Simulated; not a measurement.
Take the following structure.

```
Ta O
1.0
     4.99601    0.00000    0.00000
     0.00000    4.99601    0.00000
     0.00000    0.00000    2.87757
Ta O
2 4
Direct
  0.50000 0.50000 0.50000
  0.00000 0.00000 0.00000
  0.21382 0.78618 0.50000
  0.78618 0.21382 0.50000
  0.71382 0.71382 0.00000
  0.28618 0.28618 0.00000
```

Question: Summarise the structure in words.

Answer: Its composition is TaO2. The lattice is primitive tetragonal and the space group P4_2/mnm (No. 136). The arrangement is known as rutile. In the cell are 2 Ta, 4 O, which makes 2 formula units. The Ta atoms are each bonded to six O and two Ta (2.02 to 2.09 Å to O, 2.88 Å to Ta). O is coordinated by three Ta at 2.02 to 2.09 Å. The bonds build a three-dimensional framework.

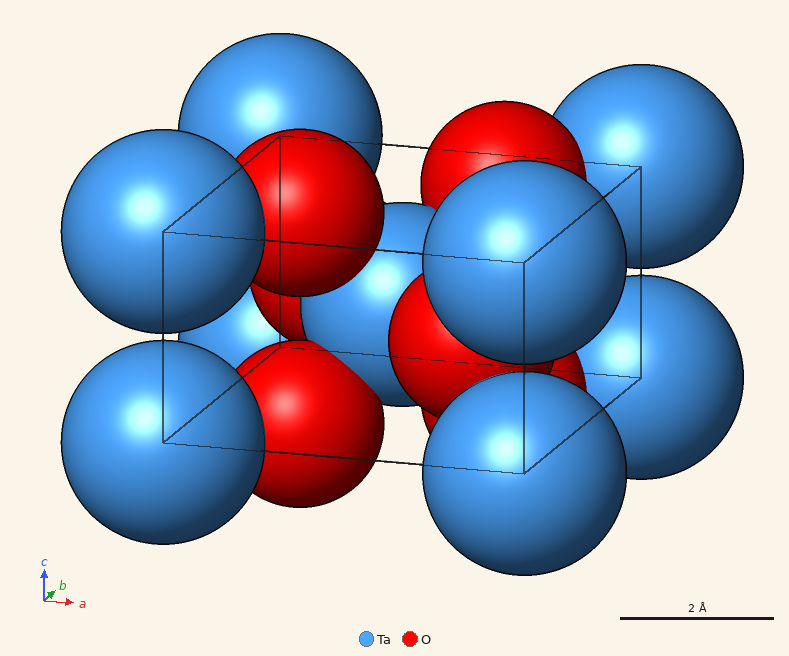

Drawn in the space-filling manner and seen slightly off an axis. The lines enclose the conventional unit cell; boundary atoms appear with their images. Colours: tantalum blue, oxygen red.

The model was built from a structure listed in the Materials Project. Earlier steps of the study may have refined or changed the cell and positions. It was run through an electronic-structure code as a DFT input.

Cost: a run of the PBE single point behind this (6 atoms in its input) needed 2.8 min on one thread of Intel Xeon at 2.7 GHz, with a peak memory of 0.69 GiB. Command: `dft run input.yaml --threads 1 --pin off --max-ram 2560MiB --backend cpu --events-out ev --progress --plain --runs-dir out`. The host was shared with other jobs. The program was a development build.
